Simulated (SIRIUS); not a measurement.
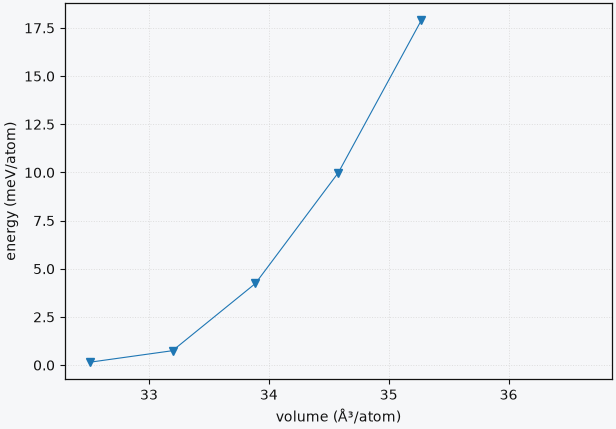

Plotted: energy against volume for Gd, space group Fm-3m (No. 225).

The given structure:
```
CELL_PARAMETERS angstrom
0.00000 2.58582 2.58582
2.58582 0.00000 2.58582
2.58582 2.58582 0.00000
ATOMIC_POSITIONS crystal
Gd 0.00000 0.00000 0.00000
```

Method: all-electron LAPW DFT, collinear spins; energies at scaled volumes of the given cell, shape and fractions fixed, counted from the fit's minimum, third-order Birch-Murnaghan fit (SIRIUS 7.12.0). Level: PBE, collinear spin.

k mesh 9×9×9; occupations Fermi–Dirac; smearing width 0.05 eV; potentials all electron FP LAPW; program settings basis apw+lo standard, gk cutoff 3.51 1/bohr, pw cutoff 20 1/bohr.

The points at volume 35.96 Å³/atom and 36.65 Å³/atom are left out of the plot. What values does the calculation give there?

```
volume (Å³/atom)  energy (meV/atom)
           35.96              27.47
           36.65              38.24
```

The PBE equation of state behind this took 13 min on one thread of Arm Neoverse V2. The host was shared with other jobs, which can slow a run.
